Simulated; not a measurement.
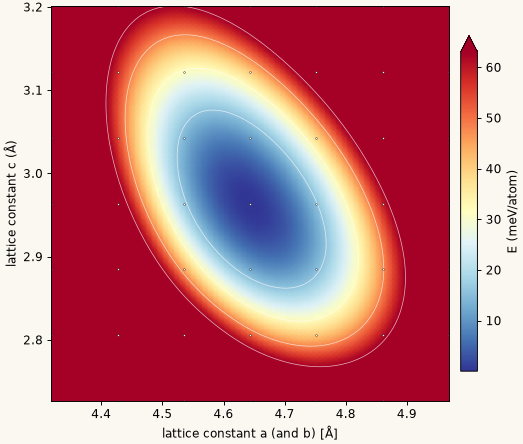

TiO2 (P4_2/mnm, No. 136; 6 atoms in the cell). The energy is mapped over the lattice constants a and c of the conventional cell. The first coordinate is: lattice constant a (and b); the second: lattice constant c. Nothing is relaxed (fractional coordinates fixed). Grid: 7 × 7 points. Points are written as (first, second). Energies: meV/atom, counted from the lowest grid point. These are results of DFT PBE, scalar-relativistic, plane waves, PAW, not measurements. Settings: cutoff 520 eV, k-mesh 6×6×10 in the order of the run's cell vectors, gaussian smearing 0.05 eV, no spin polarisation.

In the figure: a smooth colour map with a few white contour lines, dots at the grid points, one colour for all values above the top of the scale. Between grid points the surface is interpolated.

Question: Estimate the position of the minimum and the force constants in these coordinates.

Answer: The interpolated minimum is at lattice constant a (and b) ≈ 4.643 Å, lattice constant c ≈ 2.964 Å. The curvatures there are about 17 eV/Å² and 22 eV/Å², with a cross term of about 9.4 eV/Å² (per cell of 6 atoms). Round the minimum the valley is somewhat tilted: raising lattice constant a (and b) shifts the best value of lattice constant c downwards (coupling k₁₂/√(k₁₁k₂₂) about 0.5).

PAW datasets: the set soft_1.

The run behind this (6 atoms in its input) took 7.1 min of wall time on 2 threads of Arm Neoverse N1. Launch command: `dft run input.yaml --threads 2 --pin off --max-ram 4096MiB --backend cpu --events-out ev --progress --plain --runs-dir out`. The host was shared, and the program was a development build.
